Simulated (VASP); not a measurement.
**Optical-spectrum calculation of Sb (part 1 of 3)**

Sb (R-3m, 6 atoms in the cell), computed with Kohn-Sham DFT of a periodic cell, r2SCAN with D4, VASP PAW PBE potentials, recommended, no spin polarisation (VASP 6.6.1).

The structure derives from an entry of the Crystallography Open Database.

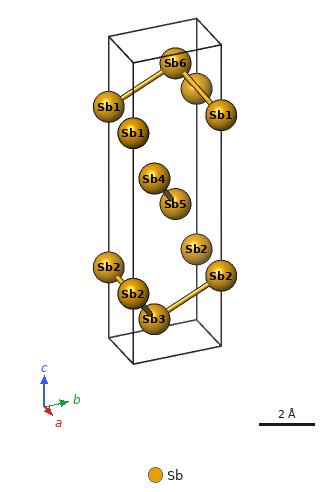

Figure 1. The structure (ball-and-stick view of the cell of the calculation, seen slightly off an axis; atoms are numbered from 1 in the order of the input). Near neighbours in the crystal (not all of them lie inside the picture): Sb has 3 Sb at 2.91 Å.

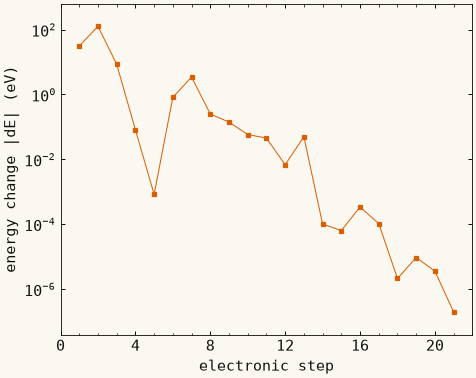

Figure 2. Convergence of the self-consistent field: energy change |dE| against the electronic step. It takes 21 electronic steps. The density is held fixed in the first few steps, and dE rises again when its update begins.

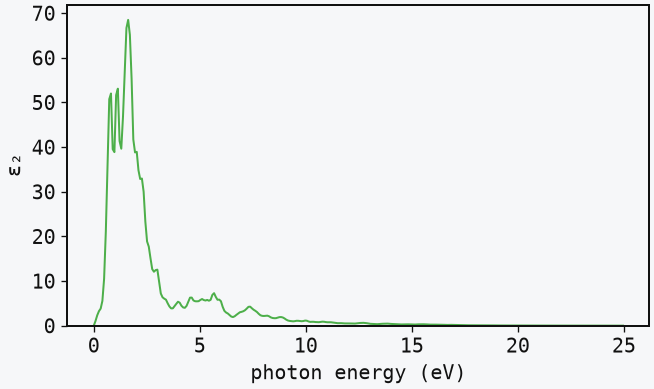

Figure 3. Imaginary part of the dielectric function (first component that the program prints). The highest peak, 68.5, lies at 1.62 eV.

These pictures come from the run below.

## INCAR
```
ALGO = Normal
CSHIFT = 0.05
EDIFF = 1E-6
ENCUT = 520
ISIF = 2
ISMEAR = -1
IVDW = 13
LASPH = T
LCHARG = F
LMIXTAU = T
LOPTICS = T
LREAL = On
LWAVE = F
METAGGA = R2SCAN
NBANDS = 63
NEDOS = 1000
NELM = 60
PREC = Accurate
SIGMA = 0.05
VDW_A1 = 0.51559235
VDW_A2 = 5.77342911
VDW_S6 = 1.0
VDW_S8 = 0.6018749
```

## KPOINTS
```
k-points
0
Gamma
  7 7 3
```

## POSCAR
```
Sb
 1.0000000000000000
     4.3083999999999998    0.0000000000000000    0.0000000000000000
    -2.1541999999999990    3.7311838496648755    0.0000000000000000
     0.0000000000000000    0.0000000000000000   11.2739999999999991
 Sb 
   6
Cartesian
  0.0000000000000000  0.0000000000000000  8.6416337399999996
  0.0000000000000000  0.0000000000000000  2.6323662599999995
  2.1542000000000003  1.2437279498882918  1.1256337399999994
  2.1542000000000003  1.2437279498882918  6.3903662599999986
  0.0000000000000007  2.4874558997765837  4.8836337400000005
  0.0000000000000007  2.4874558997765837 10.1483662599999978
```

Launch command:
```bash
ase convert -i cif -o vasp Sb.cif POSCAR
cat potpaw_PBE.64/Sb/POTCAR > POTCAR
mpirun -np 1 vasp_std > vasp.out
```

## OSZICAR
```
N       E                     dE             d eps       ncg     rms          rms(c)
DAV:   1    -0.309223748562E+02   -0.30922E+02   -0.90331E+03  2520   0.393E+02
DAV:   2    -0.155932866860E+03   -0.12501E+03   -0.11659E+03  3036   0.849E+01
DAV:   3    -0.164421638908E+03   -0.84888E+01   -0.82859E+01  3040   0.212E+01
DAV:   4    -0.164502603424E+03   -0.80965E-01   -0.80923E-01  2929   0.230E+00
DAV:   5    -0.164503429817E+03   -0.82639E-03   -0.82637E-03  2889   0.259E-01    0.202E+00
DAV:   6    -0.163690522364E+03    0.81291E+00   -0.11266E-01  2800   0.111E+00    0.134E+00
DAV:   7    -0.160273167051E+03    0.34174E+01   -0.35108E-01  2804   0.170E+00    0.463E-01
DAV:   8    -0.160521860409E+03   -0.24869E+00   -0.40142E-02  2797   0.575E-01    0.262E-01
DAV:   9    -0.160661337709E+03   -0.13948E+00   -0.14823E-02  2820   0.346E-01    0.129E-01
DAV:  10    -0.160719219943E+03   -0.57882E-01   -0.15564E-01  2527   0.126E+00    0.181E-01
DAV:  11    -0.160764111029E+03   -0.44891E-01   -0.13742E-02  2787   0.289E-01    0.132E-01
DAV:  12    -0.160757358933E+03    0.67521E-02   -0.26327E-04  2870   0.471E-02    0.105E-01
DAV:  13    -0.160806768971E+03   -0.49410E-01   -0.16858E-02  2520   0.432E-01    0.442E-02
DAV:  14    -0.160806868908E+03   -0.99937E-04   -0.10726E-03  2944   0.858E-02    0.450E-02
DAV:  15    -0.160806932291E+03   -0.63383E-04   -0.71875E-06  2901   0.800E-03    0.385E-02
DAV:  16    -0.160807268596E+03   -0.33630E-03   -0.72217E-05  2798   0.233E-02    0.102E-02
DAV:  17    -0.160807372206E+03   -0.10361E-03   -0.60669E-05  2705   0.247E-02    0.227E-02
DAV:  18    -0.160807374311E+03   -0.21057E-05   -0.54844E-06  2780   0.577E-03    0.192E-02
DAV:  19    -0.160807364979E+03    0.93320E-05   -0.18937E-06  2740   0.331E-03    0.813E-03
DAV:  20    -0.160807368522E+03   -0.35428E-05   -0.30809E-06  2908   0.497E-03    0.119E-03
DAV:  21    -0.160807368328E+03    0.19470E-06   -0.52126E-07  1941   0.204E-03
   1 F= -.16182723E+03 E0= -.16182566E+03  d E =-.314916E-02
 imaginary and real dielectric function
```

## Parts of OUTCAR
```
EDIFF = 1E-6
   ENCUT = 520
   ISIF = 2
   ISMEAR = -1
   IVDW = 13
   LASPH = T
   LREAL = On
   METAGGA = R2SCAN
   NELM = 60
   PREC = Accurate
   VDW_A1 = 0.51559235
   VDW_A2 = 5.77342911
   VDW_S6 = 1.0
   VDW_S8 = 0.6018749

 ion  position               nearest neighbor table
   1  0.000  0.000  0.767-   6 2.91   6 2.91   6 2.91   4 3.35   4 3.35   4 3.35
   2  0.000  0.000  0.233-   3 2.91   3 2.91   3 2.91   5 3.35   5 3.35   5 3.35
   3  0.667  0.333  0.100-   2 2.91   2 2.91   2 2.91   6 3.35   6 3.35   6 3.35
   4  0.667  0.333  0.567-   5 2.91   5 2.91   5 2.91   1 3.35   1 3.35   1 3.35
   5  0.333  0.667  0.433-   4 2.91   4 2.91   4 2.91   2 3.35   2 3.35   2 3.35
   6  0.333  0.667  0.900-   1 2.91   1 2.91   1 2.91   3 3.35   3 3.35   3 3.35

  LATTYP: Found a hexagonal cell.
 ALAT       =     4.3084000000
 C/A-ratio  =     2.6167486770

  Lattice vectors:

 A1 = (   4.3084000000,   0.0000000000,   0.0000000000)
 A2 = (  -2.1542000000,   3.7311838497,   0.0000000000)
 A3 = (   0.0000000000,   0.0000000000,  11.2740000000)

Analysis of symmetry for initial positions (statically):
=====================================================================
 Subroutine PRICEL returns following result:

  LATTYP: Found a trigonal (rhomboedric) cell.
 ALAT       =     4.5066618304
 COS(alpha) =     0.5430253624

  Lattice vectors:

 A1 = (  -0.0000000000,  -2.4874558998,   3.7580000000)
 A2 = (   2.1542000000,   1.2437279499,   3.7580000000)
 A3 = (  -2.1542000000,   1.2437279499,   3.7580000000)

   3 primitive cells build up your supercell.

 Routine SETGRP: Setting up the symmetry group for a
 hexagonal supercell.

 Subroutine GETGRP returns: Found 12 space group operations
 (whereof 12 operations were pure point group operations)
 out of a pool of 24 trial point group operations.

The static configuration has the point symmetry D_3d.

Analysis of symmetry for dynamics (positions and initial velocities):
=====================================================================
 Subroutine PRICEL returns following result:

  LATTYP: Found a trigonal (rhomboedric) cell.
 ALAT       =     4.5066618304
 COS(alpha) =     0.5430253624

  Lattice vectors:

 A1 = (  -0.0000000000,  -2.4874558998,   3.7580000000)
 A2 = (   2.1542000000,   1.2437279499,   3.7580000000)
 A3 = (  -2.1542000000,   1.2437279499,   3.7580000000)

   3 primitive cells build up your supercell.

 Routine SETGRP: Setting up the symmetry group for a
 hexagonal supercell.

 Subroutine GETGRP returns: Found 12 space group operations
 (whereof 12 operations were pure point group operations)
 out of a pool of 24 trial point group operations.

The dynamic configuration has the point symmetry D_3d.

 Subroutine INISYM returns: Found 12 space group operations
 (whereof 12 operations are pure point group operations),
 and found     3 'primitive' translations

----------------------------------------------------------------------------------------

                                     Primitive cell

  volume of cell :      60.4115

  direct lattice vectors                    reciprocal lattice vectors
    -0.000000000 -2.487455900  3.758000000    -0.000000000 -0.268011452  0.088699663
     2.154200000  1.243727950  3.758000000     0.232104726  0.134005726  0.088699663
    -2.154200000  1.243727950  3.758000000    -0.232104726  0.134005726  0.088699663

  length of vectors
     4.506661830  4.506661830  4.506661830     0.282307932  0.282307932  0.282307932

  position of ions in fractional coordinates (direct lattice)
     0.766510000  0.766510000  0.766510000
     0.233490000  0.233490000  0.233490000

  ion indices of the primitive-cell ions
   primitive index   ion index
                 1           1
                 2           2

----------------------------------------------------------------------------------------

 KPOINTS: k-points

Automatic generation of k-mesh.
 Grid dimensions read from file:
 generate k-points for:    7    7    3

 Generating k-lattice:

  Cartesian coordinates                     Fractional coordinates (reciprocal lattice)
     0.033157818  0.019143675  0.000000000     0.142857143 -0.000000000  0.000000000
     0.000000000  0.038287350  0.000000000     0.000000000  0.142857143  0.000000000
     0.000000000  0.000000000  0.029566554     0.000000000  0.000000000  0.333333333

  Length of vectors
     0.038287350  0.038287350  0.029566554

  Shift w.r.t. Gamma in fractional coordinates (k-lattice)
     0.000000000  0.000000000  0.000000000

 Subroutine IBZKPT returns following result:
 ===========================================

 Found     20 irreducible k-points:

 Following reciprocal coordinates:
            Coordinates               Weight
  0.000000  0.000000  0.000000      1.000000
  0.142857 -0.000000  0.000000      6.000000
  0.285714  0.000000  0.000000      6.000000
  0.428571  0.000000  0.000000      6.000000
  0.142857  0.142857  0.000000      6.000000
  0.285714  0.142857  0.000000     12.000000
  0.428571  0.142857  0.000000      6.000000
  0.285714  0.285714  0.000000      6.000000
  0.000000  0.000000  0.333333      2.000000
  0.142857 -0.000000  0.333333      6.000000
  0.000000  0.142857  0.333333      6.000000
  0.285714  0.000000  0.333333      6.000000
  0.000000  0.285714  0.333333      6.000000
  0.428571  0.000000  0.333333      6.000000
  0.000000  0.428571  0.333333      6.000000
  0.142857  0.142857  0.333333     12.000000
  0.285714  0.142857  0.333333     12.000000
 -0.142857  0.428571  0.333333     12.000000
  0.428571  0.142857  0.333333     12.000000
  0.285714  0.285714  0.333333     12.000000
   k-points           NKPTS =     20   k-points in BZ     NKDIM =     20   number of bands    NBANDS=     63
   number of dos      NEDOS =   1000   number of ions     NIONS =      6
   total plane-waves  NPLWV =  86016
   dimension x,y,z NGX =    32 NGY =   32 NGZ =   84
   dimension x,y,z NGXF=    64 NGYF=   64 NGZF=  168
   ions per type =               6
   NGX,Y,Z   is equivalent  to a cutoff of  12.35, 12.35, 12.39 a.u.
   NGXF,Y,Z  is equivalent  to a cutoff of  24.70, 24.70, 24.77 a.u.
 SYSTEM =  unknown system
   PREC   = accura    normal or accurate (medium, high low for compatibility)
   ISTART =      0    job   : 0-new  1-cont  2-samecut
   ICHARG =      2    charge: 1-file 2-atom 10-const
   ISPIN  =      1    spin polarized calculation?
   LNONCOLLINEAR =      F non collinear calculations
   LSORBIT =      F    spin-orbit coupling
   LASPH  =      T    aspherical Exc in radial PAW
   ENCUT  =  520.0 eV  38.22 Ry    6.18 a.u.   8.01  8.01 20.96*2*pi/ulx,y,z
   NELM   =     60;   NELMIN=  2; NELMDL= -5     # of ELM steps
   EDIFF  = 0.1E-05   stopping-criterion for ELM
   LREAL  =      T    real-space projection
   EDIFFG = 0.1E-04   stopping-criterion for IOM
   NSW    =      0    number of steps for IOM
   IBRION =     -1    ionic relax: 0-MD 1-quasi-New 2-CG
   NFREE  =      0    steps in history (QN), initial steepest desc. (CG)
   ISIF   =      2    stress and relaxation
   ISYM   =      2    0-nonsym 1-usesym 2-fastsym
   POTIM  = 0.5000    time-step for ionic-motion
   TEBEG  =    0.0;   TEEND  =   0.0 temperature during run
   PSTRESS=    0.0 pullay stress
   NELECT =      30.0000    total number of electrons
   NUPDOWN=      -1.0000    fix difference up-down
   EMIN   =  10.00;   EMAX   =-10.00  energy-range for DOS
   EFERMI =   0.00;   METHOD = LEGACY
   ISMEAR =    -1;   SIGMA  =   0.05  broadening in eV -4-tet -1-fermi 0-gaus
   EFERMI_NEDOS =   21; number of points for ismear=-14 and -15
   IALGO  =     38    algorithm
   IMIX   =      4    mixing-type and parameters
     AMIX     =   0.40;   BMIX     =  1.00
     AMIX_MAG =   1.60;   BMIX_MAG =  1.00
  volume/ion in A,a.u.               =      30.21       203.84
  Fermi-wavevector in a.u.,A,eV,Ry     =   0.898880  1.698637 10.993305  0.807985
  Thomas-Fermi vector in A             =   2.021644
   LORBIT       =      0    0 simple, 1 ext, 2 COOP (PROOUT), +10 PAW based schemes
   METAGGA = R2SCAN    functional components
   LHFCALC =     F    Hartree Fock is set to
   AEXX    =    0.0000 exact exchange contribution
   IVDW    =    13    specifies the selected vdW correction
   VDW_S6         =  1.00000000  s6, scaling of the dipole-dipole dispersion
   VDW_S8         =  0.60187490  s8, scaling of the dipole-quadrupole dispersion
   VDW_A1         =  0.51559235  a1, scaling of the critical radii
   VDW_A2         =  5.77342911  a2, offset of the critical radii
   VDW_S9         =  1.00000000  s9, scaling of the three-body dispersion
   VDW_RADIUS     = 31.75063494  two-body interaction cutoff (in Angstroms)
   VDW_CNRADIUS   = 15.87531747  CN, coordination number cutoff (in Angstroms)
   LEPSILON=     F    determine dielectric tensor
   LRPA    =     F    only Hartree local field effects (RPA)
 non-spin polarized calculation
  energy-cutoff  :      520.00
  volume of cell :      181.23
 maximum number of plane-waves:      4900
   NGX = 17   NGY = 17   NGZ = 41

 number of electron      30.0000000 magnetization

 Free energy of the ion-electron system (eV)
  ---------------------------------------------------
  ext. energy  EPLUGINS =         0.00000000
  ---------------------------------------------------
  free energy    TOTEN  =      -160.80736833 eV

  energy without entropy =     -160.80421916  energy(sigma->0) =     -160.80579375

 E-fermi :   7.1667     XC(G=0):  -9.9792     alpha+bet :-11.8518

 val. band max:        7.0568220595   @ k =   0.0000   0.1429   0.3333
 cond. band min:       7.2521539930   @ k =   0.0000   0.0000   0.3333
 fundamental gap:      0.1953319335
 Fermi energy:         7.1667421192

 k-point     1 :       0.0000    0.0000    0.0000
  band No.  band energies     occupation
      1      -6.3783      2.00000
      2      -5.3995      2.00000
      3      -5.3957      2.00000
      4      -1.3053      2.00000
      5      -1.3014      2.00000
      6       2.0801      2.00000
      7       4.8141      2.00000
      8       5.0728      2.00000
      9       5.0728      2.00000
     10       5.3718      2.00000
     11       5.3718      2.00000
     12       5.3740      2.00000
     13       5.3740      2.00000
     14       6.5364      1.99999
     15       6.5365      1.99999
     16       7.7918      0.00001
     17       7.7918      0.00001
     18       7.7989      0.00001
     19       7.7989      0.00001
     20       8.6306      0.00000
     21       8.6316      0.00000
     22       9.2343      0.00000
     23       9.8858      0.00000
     24       9.8858      0.00000
     25      12.4945      0.00000
     26      12.4945      0.00000
     27      12.7311      0.00000

 k-point     2 :       0.1429   -0.0000    0.0000
  band No.  band energies     occupation
      1      -6.1628      2.00000
      2      -5.2017      2.00000
      3      -5.1939      2.00000
      4      -1.3206      2.00000
      5      -1.2458      2.00000
      6       1.1905      2.00000
      7       3.4813      2.00000
      8       4.0805      2.00000
      9       4.4390      2.00000
     10       4.8341      2.00000
     11       4.8607      2.00000
     12       5.5101      2.00000
     13       5.5768      2.00000
     14       5.7784      2.00000
     15       6.9001      1.99039
     16       7.5327      0.00132
     17       7.8618      0.00000
     18       8.6759      0.00000
     19       8.8173      0.00000
     20       9.2313      0.00000
     21       9.3671      0.00000
     22       9.7750      0.00000
     23       9.7774      0.00000
     24      10.5362      0.00000
     25      11.9157      0.00000
     26      12.0359      0.00000
     27      12.4375      0.00000

 k-point     3 :       0.2857    0.0000    0.0000
  band No.  band energies     occupation
      1      -5.5274      2.00000
      2      -4.6636      2.00000
      3      -4.5961      2.00000
      4      -1.7963      2.00000
      5      -1.1473      2.00000
      6      -0.4422      2.00000
      7       2.3472      2.00000
      8       2.4206      2.00000
      9       3.6496      2.00000
     10       4.1981      2.00000
     11       4.4720      2.00000
     12       4.8298      2.00000
     13       4.8654      2.00000
     14       5.7074      2.00000
     15       5.9745      2.00000
     16       7.8216      0.00000
     17       8.1734      0.00000
     18       8.6485      0.00000
     19       9.0484      0.00000
     20       9.3598      0.00000
     21       9.4885      0.00000
     22      10.8921      0.00000
     23      11.6835      0.00000
     24      11.6868      0.00000
     25      11.7511      0.00000
     26      12.2131      0.00000
     27      13.2058      0.00000

 k-point     4 :       0.4286    0.0000    0.0000
  band No.  band energies     occupation
      1      -4.5307      2.00000
      2      -4.0347      2.00000
      3      -3.8045      2.00000
      4      -2.8051      2.00000
      5      -2.0287      2.00000
      6      -1.3161      2.00000
      7       1.4756      2.00000
      8       2.8904      2.00000
      9       3.2259      2.00000
     10       3.2375      2.00000
     11       4.2351      2.00000
     12       4.2480      2.00000
     13       4.3551      2.00000
     14       5.0011      2.00000
     15       5.3433      2.00000
     16       8.5908      0.00000
     17       8.7455      0.00000
     18       8.7497      0.00000
     19       8.8441      0.00000
     20       8.9142      0.00000
     21       8.9240      0.00000
     22      10.3728      0.00000
     23      12.0833      0.00000
     24      12.1126      0.00000
     25      12.8335      0.00000
     26      13.0968      0.00000
     27      14.0154      0.00000

 k-point     5 :       0.1429    0.1429    0.0000
  band No.  band energies     occupation
      1      -5.7367      2.00000
      2      -4.8133      2.00000
      3      -4.8095      2.00000
      4      -1.3791      2.00000
      5      -1.3750      2.00000
      6       0.0471      2.00000
      7       2.7354      2.00000
      8       2.7364      2.00000
      9       3.8046      2.00000
     10       3.8069      2.00000
     11       3.9806      2.00000
     12       5.5025      2.00000
     13       5.9205      2.00000
     14       5.9224      2.00000
     15       5.9301      2.00000
     16       8.0734      0.00000
     17       8.2013      0.00000
     18       8.3062      0.00000
     19       8.3111      0.00000
     20      10.2646      0.00000
     21      10.2697      0.00000
     22      10.2705      0.00000
     23      10.8599      0.00000
     24      10.8605      0.00000
     25      11.6428      0.00000
     26      12.4123      0.00000
     27      12.4133      0.00000

 [... the levels of 14 k-points are left out ...]
```
